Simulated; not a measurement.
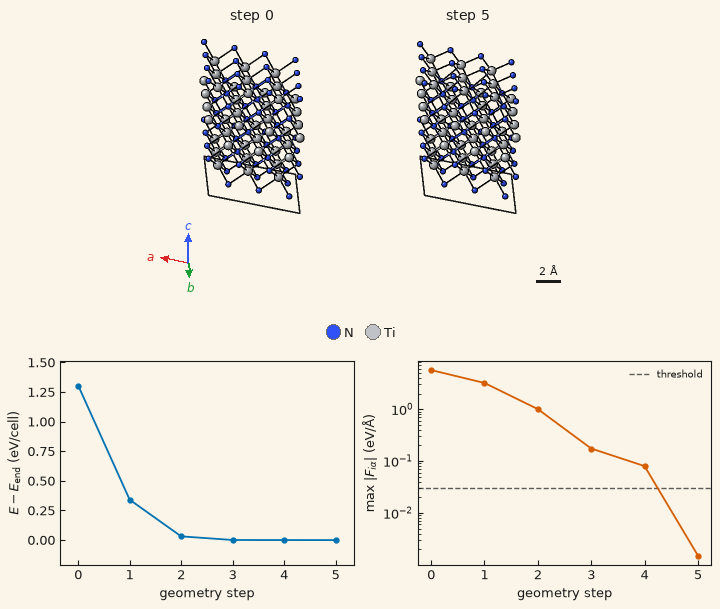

First and last geometry of a constrained relaxation of a slab of composition Ti$_{4}$N$_{5}$ (cut from the Fm-3m phase), with the history of the run. The picture is a ball-and-stick view of the 3 × 3 repeat of the cell, outlined in the plane, without the vacuum, seen from a free direction.

Case: clean slab, lower half held. The slab is the (1 1 1) face of TiN. 4 atoms are held fixed.

The calculation used DFT PBEsol, scalar-relativistic, plane waves, PAW. Settings: plane-wave cutoff 420 eV; k-point mesh 12 × 12 × 1; occupations gaussian; smearing width 0.1 eV; no spin polarisation; dipole correction; atoms relaxed in a fixed cell; force threshold 0.03 eV/Å; at most 70 steps.

What do the curves and the structures tell?

Answer. It converged. The largest move is that of a Ti atom, 0.22 Å along the normal (+c). By element the largest moves are Ti 0.22 Å, N 0.21 Å. The lattice vectors keep their values. Some distances before and after: N–Ti 2.102 → 1.885 Å, N–Ti 2.102 → 2.283 Å, Ti–Ti 2.973 → 3.143 Å, N–Ti 2.102 → 2.054 Å. Bond angles that change, for instance: N–Ti–N 180.0° → 163.2°, N–Ti–N 90.0° → 104.1°, Ti–N–Ti 90.0° → 104.1°. Over 5 geometry steps the energy falls by 1.305 eV per cell of the calculation. Largest force component left free by the constraints: 5.7 eV/Å at the start, 0.0015 eV/Å at the end. The run took 65 s on 2 threads of Intel(R) Xeon(R) Platinum 8488C (Sapphire Rapids) (shared host), peak memory 0.58 GiB.

| step | E − E(0), meV/atom | largest force component, eV/Å |
| --- | --- | --- |
| 0 | 0.00 | 5.6800 |
| 1 | -107.13 | 3.2036 |
| 2 | -141.53 | 1.0039 |
| 3 | -144.94 | 0.1746 |
| 4 | -145.02 | 0.0800 |
| 5 | -145.04 | 0.0015 |

Limits of the set-up: the cell has an odd number of electrons but was run without spin polarisation.
